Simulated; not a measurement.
**Run report: Sb, geometry relaxation**

Sb (Im-3m, 1 atom in the cell), computed with DFT PBE, scalar-relativistic, plane waves, PAW, no spin polarisation.

The structure was made by swapping elements on the sites of another compound; it need not be a known phase. It belongs to a series of runs on one base structure; here: Ta -> Sb on all its sites, cell and atoms relaxed. Figures and captions count atoms from 1; the log counts them from 0 in places.

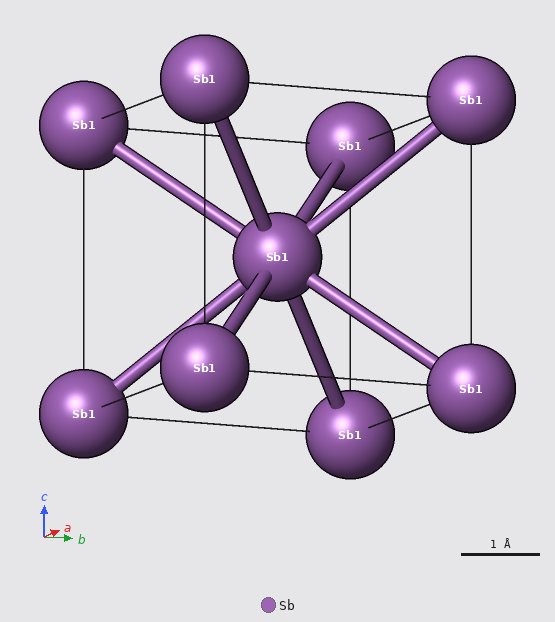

Figure 1. The structure as given in the input (ball-and-stick view of the cell 2 times as large as that of the calculation, set on its symmetry axes, seen at an oblique angle; atoms are numbered from 1 in the order of the input). Near neighbours in the crystal (not all of them lie inside the picture): Sb has 8 Sb at 3.29 Å.

Input file
```yaml
crystal:
  lattice:
    - [-1.8977248055, 1.8977248055, 1.8977248055]
    - [1.8977248055, -1.8977248055, 1.8977248055]
    - [1.8977248055, 1.8977248055, -1.8977248055]
  atoms:
    - { symbol: Sb, position: [0.0, 0.0, 0.0] }
basis:
  ecutwfc: 420
kpoints:
  mp_grid: { grid: [16, 16, 16] }
hamiltonian:
  xc: pbe
scf:
  occupations: { method: gaussian, width: 0.1 }
output:
  forces: true
  stress: true
  eigenvalues: true
  write_density: true
  write_potential: true
  elf: true
  volumetric_format: npy
relax:
  adjacent_minimum: "off"
  f_tol: 0.01
  max_steps: 60
  cell: { stress_tol: 0.1 }
```

Command:
```bash
dft run input.yaml --threads 1 --pin off --max-ram 2560MiB --backend cpu --events-out ev --progress --plain --runs-dir out
```

What the program printed
```
Engine: dft, aarch64-unknown-linux-gnu
Pseudopotentials: kind: paw
Pseudopotential: Sb, paw, valence charge 15, recommended cutoff 420 eV (normal), Sb.paw
Functional definition: PBE
  parameter kappa = 0.804
  parameter beta = 0.06672455060314922
  exchange = pbe_x(kappa = kappa, mu = beta*pi^2/3)
  correlation = pbe_c(beta = beta)
Crystal: 1 atoms, lattice volume = 27.338 Å³
Basis set: ecut = 420 eV, 555 PW (Γ), exchange–correlation on 48×48×48 points (8 copies of the dense FFT grid, shifted against one another)
Bands: 12, of which v1, the nominal top of the filled ones, is band 8 counted from 1 (7 counted from 0)
Symmetry: 48 space group operations
Space group: Im-3m (ITA 229), of the structure as read, at distance tolerance 3.0e-5 Å
k-points: 145 of 4096
Non-local potential: Sb, projectors of the file, l = 0: 2, l = 1: 2, l = 2: 2, l = 3: 2
PAW form: soft (Blöchl's): semilocal exchange-correlation on the pseudo side does not see the compensation charge
PAW one-centre angular grid: Sb, 590 points (default); XC on 64 Gauss nodes
Initial density: superposition of atomic densities (neutral atoms: chi_scale 0, normalization atom), corrected by the library's trained network
Initial wavefunctions: pseudopotential atomic-orbital guess
Functional: x = pbe(κ = 0.804, μ = 0.2195149727645171), c = pbe(β = 0.06672455060314922)
SCF iter   1: F=—  HF=-6484.254900 eV  |F-HF|=—  |Δ(HF+E_count)|=         —  Δρ=7.87e-4  dr2=7.74e-5  ethr=1.77e-3  ⟨swp⟩=5.1  Hψ=10114  notcnv=0
preconditioner: auto → Kerker (q_TF=auto, 2.469 Å⁻¹)  [metal: Δε(μ)=0.032 eV  Ē_g=12.388 eV  σ=0.100 eV  W_gap=0.18  n_scr=12 (ndim 8)  ℏωp=15.9 eV  f_vac=0.000  D(μ)=0.75/eV (n_scr^D=0)]
SCF iter   2: F=—  HF=-6484.254409 eV  |F-HF|=—  |Δ(HF+E_count)|=   4.91e-4  Δρ=5.21e-4  dr2=3.81e-5  ethr=5.16e-7  ⟨swp⟩=2.6  Hψ=4137  notcnv=0
SCF iter   3: F=—  HF=-6484.254432 eV  |F-HF|=—  |Δ(HF+E_count)|=   2.35e-5  Δρ=3.42e-4  dr2=1.75e-5  ethr=2.54e-7  ⟨swp⟩=2.0  Hψ=2093  notcnv=0
SCF iter   4: F=—  HF=-6484.254457 eV  |F-HF|=—  |Δ(HF+E_count)|=   2.45e-5  Δρ=7.05e-5  dr2=6.47e-7  ethr=1.17e-7  ⟨swp⟩=2.3  Hψ=2605  notcnv=0
iter 5 did not close the SCF: its close was put off for the readings that it lacked (scf_convergence_deferred on its scf_iter line)
SCF iter   5: F=-6484.254456 eV  HF=-6484.254456 eV  |F-HF|=6.08e-9  |Δ(HF+E_count)|=   4.77e-7  Δρ=7.28e-6  dr2=1.10e-8  ethr=4.31e-9  ⟨swp⟩=2.0  Hψ=2766  notcnv=0
SCF iter   6: F=-6484.254456 eV  HF=-6484.254456 eV  |F-HF|=1.22e-9  |Δ(HF+E_count)|=   7.22e-9  Δρ=2.72e-6  dr2=1.58e-9  ethr=7.34e-11  ⟨swp⟩=6.6  Hψ=9958  notcnv=0
SCF 1 converged in 6 iterations: F = -6484.254456 eV  dr2 = 1.58e-9
  greatest PAW one-centre occupation: 0.996 electrons in one spin orbital (limit 2), on the Sb atom at site 0 (counted from 0), in its partial waves of l = 2
relax step   1: F+E_penalty+E_count = -6484.25445618 eV  Δ(F+E_penalty+E_count) = +0.000e0 eV  max|allowed force component| = 0.000e0 eV/Å  Δτ_max = 0.0000 Å  P = -0.144 GPa  Ω = 27.338 Å³  (6 SCF iters, dr2 threshold 1.00e-7 eV, accepted)
Crystal: 1 atoms, lattice volume = 27.252 Å³
Initial density: handed on by an earlier stage of this run
Initial wavefunctions: those handed on with the density
iter 1 solved again at ethr=5.04e-9 eV; its pass at ethr=3.10e-3 eV (dr2=7.56e-7 eV) is discarded
SCF iter   1: F=—  HF=-6484.254506 eV  |F-HF|=—  |Δ(HF+E_count)|=         —  Δρ=3.49e-5  dr2=1.98e-7  ethr=5.04e-9  ⟨swp⟩=3.0  Hψ=14993  notcnv=0
preconditioner: auto → Kerker (q_TF=auto, 2.470 Å⁻¹)  [metal: Δε(μ)=0.029 eV  Ē_g=12.407 eV  σ=0.100 eV  W_gap=0.16  n_scr=12 (ndim 8)  ℏωp=15.9 eV  f_vac=0.000  D(μ)=0.75/eV (n_scr^D=0)]
SCF iter   2: F=—  HF=-6484.254506 eV  |F-HF|=—  |Δ(HF+E_count)|=   4.70e-7  Δρ=2.29e-5  dr2=9.12e-8  ethr=1.32e-9  ⟨swp⟩=1.0  Hψ=1740  notcnv=0
SCF iter   3: F=-6484.254506 eV  HF=-6484.254506 eV  |F-HF|=1.50e-9  |Δ(HF+E_count)|=   5.18e-8  Δρ=3.53e-6  dr2=3.14e-9  ethr=3.45e-10  ⟨swp⟩=8.1  Hψ=9702  notcnv=0
SCF 2 converged in 3 iterations: F = -6484.254506 eV  dr2 = 3.14e-9
relax step   2: F+E_penalty+E_count = -6484.25450555 eV  Δ(F+E_penalty+E_count) = -4.937e-5 eV  max|allowed force component| = 0.000e0 eV/Å  Δτ_max = 0.0000 Å  P = +0.033 GPa  Ω = 27.252 Å³  energy of the carried Pulay correction = +1.988e-5 eV  (3 SCF iters, dr2 threshold 5.17e-8 eV, accepted)
Initial wavefunctions: pseudopotential atomic-orbital guess (no wavefunctions were taken with the density)
iter 1 solved again at ethr=1.97e-7 eV; its pass at ethr=3.10e-3 eV (dr2=2.96e-5 eV) is discarded
SCF iter   1: F=—  HF=-6484.254487 eV  |F-HF|=—  |Δ(HF+E_count)|=         —  Δρ=4.61e-6  dr2=3.20e-9  ethr=1.97e-7  ⟨swp⟩=2.9  Hψ=14415  notcnv=0
eigensolver tolerance schedule: the retry pair's looser diagonalisation over-reported the residual by 9249.91 of it (diagonalisation noise at 1.43 of the residual, at the tolerance the schedule requests for it); recorded, not acted on — ethr = c·dr2/N_el stays at c = 1.0e-1
SCF iter   2: F=—  HF=-6484.254486 eV  |F-HF|=—  |Δ(HF+E_count)|=   6.39e-7  Δρ=3.04e-6  dr2=1.87e-9  ethr=2.13e-11  ⟨swp⟩=3.1  Hψ=3324  notcnv=0
SCF iter   3: F=—  HF=-6484.254486 eV  |F-HF|=—  |Δ(HF+E_count)|=  6.98e-10  Δρ=1.27e-6  dr2=3.91e-10  ethr=1.24e-11  ⟨swp⟩=2.0  Hψ=2803  notcnv=0
SCF iter   4: F=-6484.254486 eV  HF=-6484.254486 eV  |F-HF|=2.82e-11  |Δ(HF+E_count)|=  1.56e-10  Δρ=4.02e-7  dr2=2.31e-11  ethr=1.00e-12  ⟨swp⟩=5.3  Hψ=8991  notcnv=0
SCF 3 converged in 4 iterations: F = -6484.254486 eV  dr2 = 2.31e-11
relax step   3: F+E_penalty+E_count = -6484.25448607 eV  Δ(F+E_penalty+E_count) = +1.949e-5 eV  max|allowed force component| = 0.000e0 eV/Å  Δτ_max = 0.0000 Å  P = +0.034 GPa  Ω = 27.252 Å³  stress off target by 3.35e-2 GPa  SCF on the basis re-selected at this cell (its energy is not comparable with the rows above)  (4 SCF iters)
```

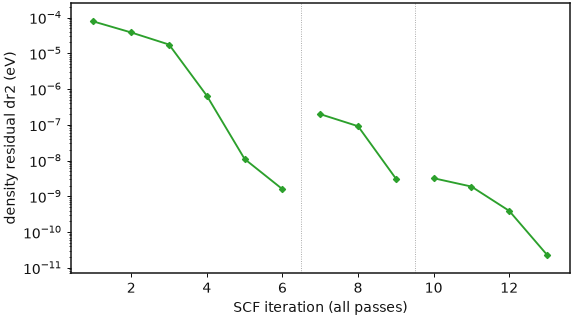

Figure 2. Convergence of the self-consistent field: density residual dr2 against the SCF iteration. The dotted lines part the SCF passes of the relaxation: geometry steps, rejected trials and re-solves on a re-selected basis. The passes take 6, 3 and 4 iterations.

```
basis re-selected at this cell: Δ(F+E_penalty+E_count) = +1.949e-5 eV, ΔP = +0.000 GPa vs the last step (what re-selecting the basis moved, of the pressure what is left beyond the Pulay correction that the steps carried, after the strain that the cell walked since its last selection, with what the two solves' SCF thresholds leave and, on support functions, any second-order correction that the steps lacked; it is no measure of the basis error at this ecutwfc). This SCF's stress stands 3.35e-2 GPa from its target on what of the cell is left free (relax.cell.stress_tol is 1.00e-1 GPa) and its largest allowed force component is 0.00e0 eV/Å (relax.f_tol is 1.00e-2 eV/Å): within both
SCF converged after 4 iterations
Free energy (F): -6484.254486 eV
Harris-Foulkes:  -6484.254486 eV  (|F-HF|=2.82e-11)
Internal energy: -6484.250728 eV  (E = F + TS)
E sigma→0 (E₀):  -6484.252607 eV
Entropy (-TS):   -0.003758 eV (-3.758 meV/atom)
Fermi energy:    11.351132 eV
--- Per-component energies (eV) ---
  E_band       = -147.047646
  E_kinetic    = 206.383164
  E_local      = -1442.771714  (includes V_loc(G=0)·N_el)
  E_nonlocal   = 361.490295
  E_hartree    = 658.495489
  E_xc         = -138.448673
  E_vxc        = -96.235588  (∫ρ·V_xc dr)
  E_paw        = -4574.499618  (= ΣΔE_a)
  E_vpaw       = -492.904974  (= ΣTr[D̂ρ^β])
  E_aug_tail   = -0.000001  (compensation charges beyond the density's cutoff)
  E_ewald      = -1554.899669
  E_smearing   = -0.003758  (= −TS)
  E_closure    = 0.000000  (closes the sum)
  Σ components = -6484.254486   (vs F -6484.254486, Δ=0.00e0)
--- Forces (eV/Å), atoms counted from 1 ---
  atom   1  Sb     0.00000000    -0.00000000    -0.00000000
  max |Σ_I F_I| component: 1.66e-31 eV/Å
--- Stress (GPa, compression-positive) ---
        0.033524       0.000000       0.000000
        0.000000       0.033524      -0.000000
        0.000000       0.000000       0.033524
  P = ⅓ Tr σ = 0.0335 GPa (0.335 kbar)
--- Band table (eV; the first three rows and the last of 145) ---
  k-point 0: bands = ["-17.8424", "-17.8424", "-17.8424", "-17.7757", "-17.7757", "-1.3398", "16.8048", "16.8048", "16.8048", "22.5818", "22.5818", "22.5818"]
  k-point 1: bands = ["-17.8431", "-17.8409", "-17.8382", "-17.7765", "-17.7758", "-1.2589", "16.1582", "16.5382", "16.7380", "21.6849", "21.7875", "22.8249"]
  k-point 2: bands = ["-17.8452", "-17.8368", "-17.8261", "-17.7790", "-17.7764", "-1.0167", "14.6571", "15.9072", "16.5444", "20.6151", "20.9168", "22.5328"]
  k-point 144: bands = ["-17.8442", "-17.8442", "-17.7403", "-17.7403", "-17.7403", "5.7578", "9.4443", "9.4443", "9.4443", "14.4280", "14.4280", "28.5685"]
--- Relaxed structure (2 steps of the walk, 2 accepted, 1 SCFs on fresh bases) ---
  F+E_penalty+E_count = -6484.25448607 eV   max|allowed force component| = 0.000e0 eV/Å   (the final SCF, on the basis selected at the relaxed cell)
  cell:  # Å, volume = 27.2525 Å³
    - [-1.8957535198958542, 1.8957535198958542, 1.8957535198958542]
    - [1.8957535198958542, -1.8957535198958542, 1.8957535198958542]
    - [1.8957535198958542, 1.8957535198958542, -1.8957535198958542]
  atoms:
    - { symbol: Sb, position: [0.0, 0.0, 0.0] }
```

Trajectory as extended XYZ (Å, eV, eV/Å), 3 frames, from step=1 to step=3
```
1
Lattice="-1.8977 1.8977 1.8977 1.8977 -1.8977 1.8977 1.8977 1.8977 -1.8977" Properties=species:S:1:pos:R:3:forces:R:3 step=1 energy=-6484.25446 pressure_GPa=-0.14
Sb    0.0000    0.0000    0.0000    0.0000   0.0000   0.0000
1
Lattice="-1.8958 1.8958 1.8958 1.8958 -1.8958 1.8958 1.8958 1.8958 -1.8958" Properties=species:S:1:pos:R:3:forces:R:3 step=2 energy=-6484.25451 pressure_GPa=0.03
Sb    0.0000    0.0000    0.0000    0.0000   0.0000   0.0000
1
Lattice="-1.8958 1.8958 1.8958 1.8958 -1.8958 1.8958 1.8958 1.8958 -1.8958" Properties=species:S:1:pos:R:3:forces:R:3 step=3 energy=-6484.25449 pressure_GPa=0.03
Sb    0.0000    0.0000    0.0000    0.0000   0.0000   0.0000
```

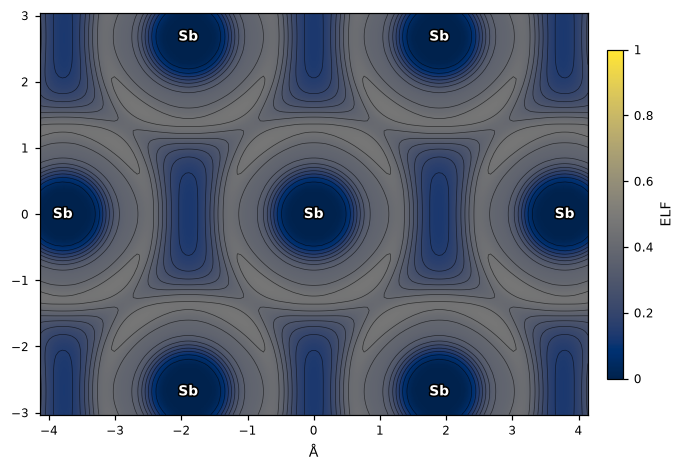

Figure 3. Electron localisation function on the (110) plane of the conventional cell. The section cuts through Sb sites. Sb–Sb (3.28 Å): the ELF is about 0.40 at the midpoint, which marks metallic bonding. In a PAW calculation such maps are meaningful between the atoms, not at the nuclei.

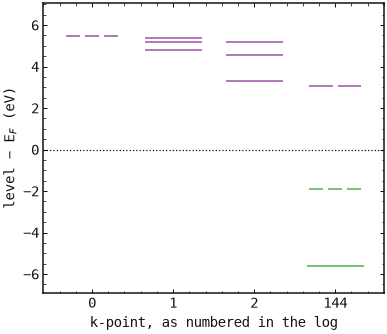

Figure 4. Kohn–Sham levels near the Fermi level (dotted) at the few k-points that the log prints; levels within 0.02 eV of each other stand side by side. The system is metallic on the full mesh.

Summary

```csv
quantity,value
outcome,converged
space group (tolerance 0.01 Å),Im-3m (229)
electrons treated,15
free energy,−6484.2545 eV
Fermi energy,11.351 eV
gap on the k-point mesh,none (metallic)
pressure,0.03 GPa
final volume,27.25 Å³
largest force (length of the vector) at the end,under 0.001 eV/Å
final cell,"a = 3.284 Å, b = 3.284 Å, c = 3.284 Å, α = 109.47°, β = 109.47°, γ = 109.47°"
hardware,"1 thread of Arm Neoverse V1, 24 GiB of memory available, shared host"
wall time,9.7 s
peak memory,0.34 GiB
```
